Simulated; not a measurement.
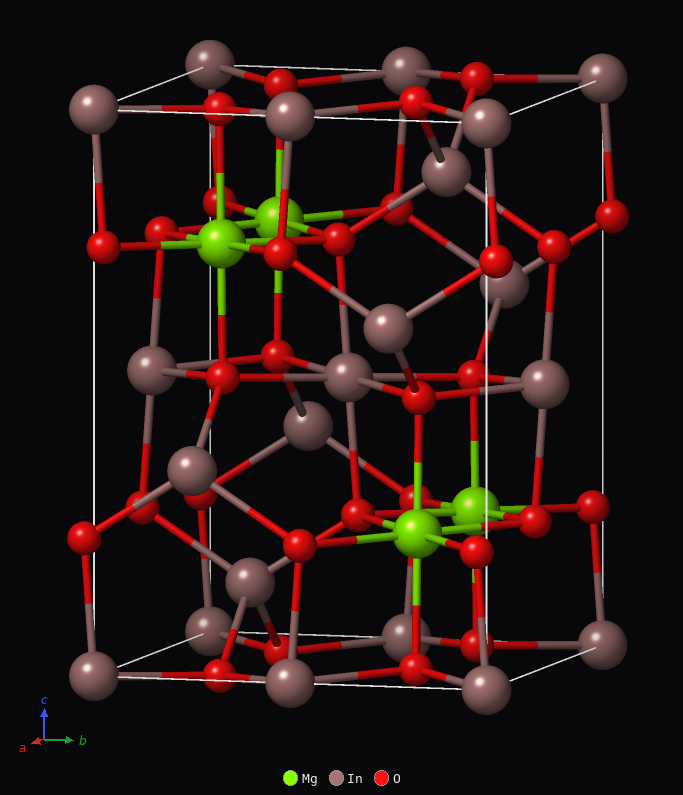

An orthographic ball-and-stick view of the structure, slightly off an axis. The frame is the conventional unit cell; atoms at its boundary are shown with their periodic copies.

Cell dimensions are a = 6.24 Å, b = 6.36 Å, c = 8.85 Å, α = 90.00°, β = 90.00°, γ = 90.00°.

The composition is MgIn2O4.

> Give the crystal system and centring.

Body-centred orthorhombic.

> What does the coordination shell of Mg look like?

Six O in an octahedral arrangement at about 2.1 Å.

> Describe the connectivity.

The bonds build a three-dimensional framework.

The structure comes from a structure listed in the Materials Project. Earlier steps of the study, as a rule a relaxation of our own, may have changed the cell and positions, so they can lie some per cent off the listed ones. The program was used for an electronic-structure calculation on it.

The PBEsol phonon run behind this took 88 s of wall time on one NVIDIA H100 GPU, with 2 threads of AMD EPYC 7R13 (Zen 3). The host was shared, so the time is rough. The program was a development build.
